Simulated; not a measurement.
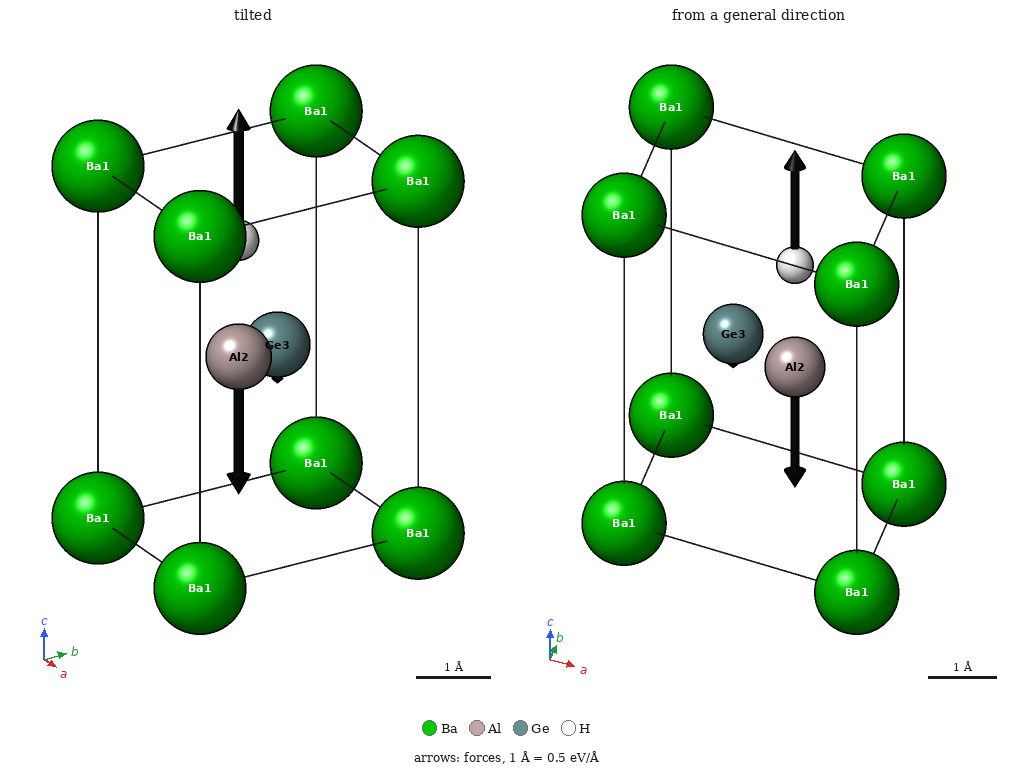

A spheres-only rendering, viewed slightly off an axis and from a general direction. The edges of the simulation cell are marked. The arrows are the computed forces on the atoms.

System: BaAlGeH. Setup: unnamed code, DFT PBEsol, scalar-relativistic, plane waves, PAW; plane-wave cutoff 420 eV, a 12×12×6 mesh of k-points, Gaussian smearing of 0.05 eV, no spin polarisation.

Is the structure at rest?

Answer. No. The atoms still feel forces of up to about 0.79 eV/Å, far above a usual threshold of 0.01 to 0.03 eV/Å.

It derives from a measured structure from the Crystallography Open Database. The cell was then strained or its atoms displaced on purpose. A calculation with the program used it as input.

Cost: a run of the PBEsol single point behind this (4 atoms in its input) took 27 s of wall time on one thread of Arm Neoverse V1, with a peak memory of 0.42 GiB. The host was shared, and the program was a development build.
